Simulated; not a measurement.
CoGe

```xyz
8
Lattice="4.6348 0.0000 0.0000 0.0000 4.6348 0.0000 0.0000 0.0000 4.6348" Properties=species:S:1:pos:R:3 pbc="T T T"
Co    2.9481    2.9481    2.9481
Co    4.0041    1.6867    0.6307
Co    0.6307    4.0041    1.6867
Co    1.6867    0.6307    4.0041
Ge    1.5734    1.5734    1.5734
Ge    0.7440    3.0614    3.8908
Ge    3.8908    0.7440    3.0614
Ge    3.0614    3.8908    0.7440
```

Space group P2₁3; a structure taken from a database or generated by program, which may or may not match a known phase; computed without spin polarisation.

Method: DFT PBE, scalar-relativistic, plane waves, PAW.

### What can the converged valence pseudo-density and electron localisation function tell about the bonding?

Co–Ge (2.40 Å): the density is about 0.43 e/Å³ at the midpoint; the ELF is about 0.40 at the midpoint.
Co–Ge (2.61 Å): ρ is about 0.32 e/Å³ halfway; the ELF is about 0.40 at the midpoint.
Bader's partition of the density gives Co −0.11 and Ge +0.11 e.

### Does the calculation give a band gap?

It is gapless in this calculation (a metal or semimetal).

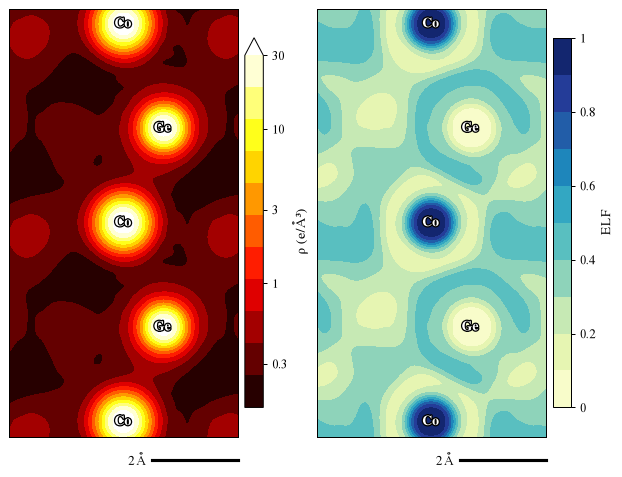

Computed valence pseudo-density and electron localisation function on the (100) plane of the conventional cell, in this order. Atoms just off the plane (Ge, 0.9 Å away) can leave unmarked features too.

Core electrons are frozen (PAW), and the valence fields are smoothed inside the atomic spheres.

Run time: the PBE single point behind this (8 atoms in its input) took 8.3 min of wall time on one thread of Intel Xeon at 2.5 GHz (Skylake/Cascade Lake), with a peak memory of 0.75 GiB. The command was `dft run input.yaml --threads 1 --pin off --max-ram 2560MiB --backend cpu --events-out ev --progress --plain --runs-dir out`. The host was shared with other jobs. The program was a development build.
